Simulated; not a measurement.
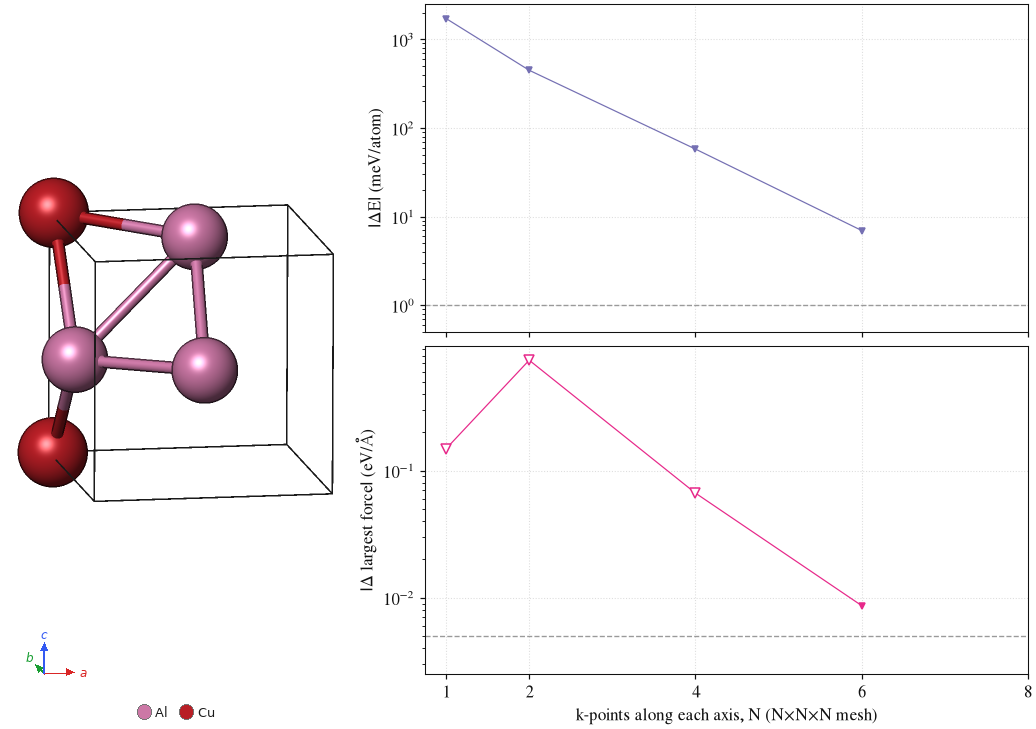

Beside the plot: the structure.

Convergence test: the k-point mesh is varied and all else is held.
- system: Al$_{3}$Cu (P1, 4 atoms in the cell)
- method: DFT PBEsol, scalar-relativistic, plane waves, PAW; cutoff 420 eV, Gaussian smearing of 0.1 eV
ΔE is the free energy less its value at the densest setting, 8×8×8.
Dashed lines or grey bands mark the tolerance: 1 meV/atom and 0.005 eV/Å.
On logarithmic panels, open markers lie below the reference value and filled ones above.
The atoms sit off their equilibrium sites.

**What is enough for the free energy to 1 meV/atom?**

The free energy at the last setting but one, 6×6×6, is still more than 1 meV/atom from the densest setting's value, so the scan doesn't show it converged. It is off by 1700 meV/atom at 1×1×1, 58 meV/atom at 4×4×4 and 7 meV/atom at 6×6×6 (always above it). The system is metallic at this level, and the Fermi surface makes the k-point sum converge slowly and unevenly.

**How does the largest force behave (tolerance 0.005 eV/Å)?**

The largest force at the last setting but one, 6×6×6, is still more than 0.005 eV/Å from the densest setting's value, so the scan doesn't show it converged. It is off by 0.15 eV/Å at 1×1×1, 0.74 eV/Å at 2×2×2, 0.067 eV/Å at 4×4×4 and 0.0087 eV/Å at 6×6×6.

Run times: 5 timed runs behind this (PBEsol single point; inputs of 4 atoms) took 0.72 to 21 s of wall time each (median 3.7 s), on 2 threads (processor not recorded). The program was a development build.
